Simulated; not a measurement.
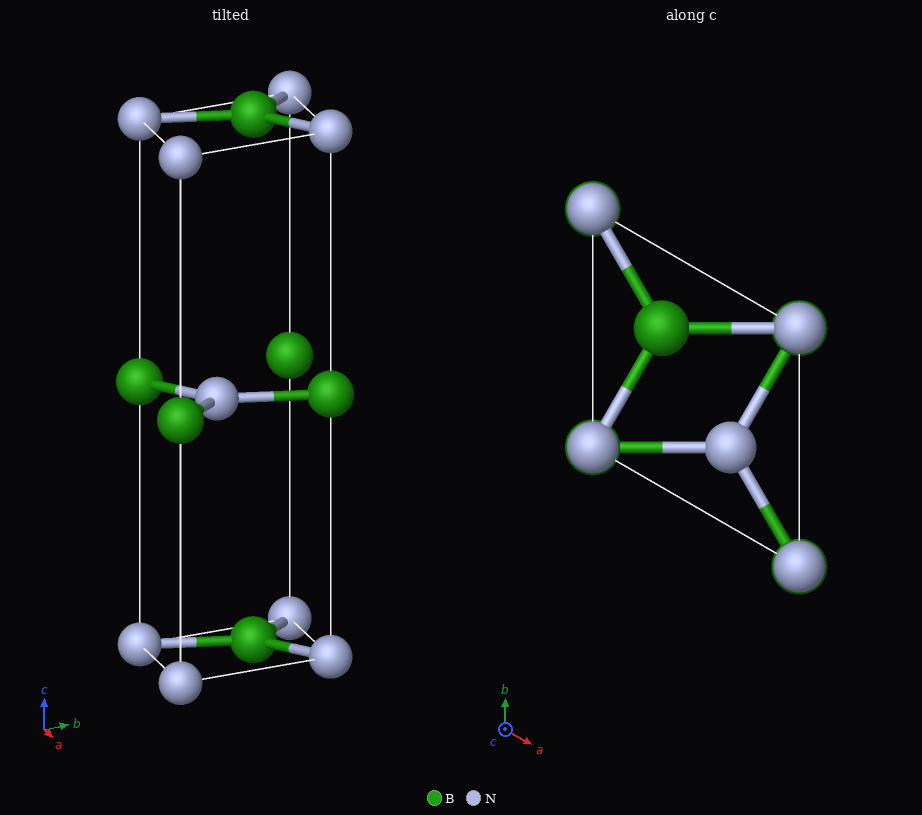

The image is a ball-and-stick drawing of a crystal, viewed slightly off an axis and along the c axis. The conventional unit cell is outlined; an atom on or near a face, edge or corner is repeated at each equivalent position.

Give a description of the structure.

This is BN. Space group P-6m2 (No. 187), lattice primitive hexagonal. In the cell are 2 B, 2 N, which makes 2 formula units. B is coordinated by three N in a trigonal planar arrangement. N is coordinated by three B in a trigonal planar arrangement. The bonds build BN layers parallel to (001).

The structure comes from a structure as deposited in the Crystallography Open Database. Earlier steps of the study may have refined or changed the cell and positions. The program was used for an electronic-structure calculation on it.

Timing: the run behind this (4 atoms in its input) needed 31 s on one thread (processor not recorded). The program was a development build.
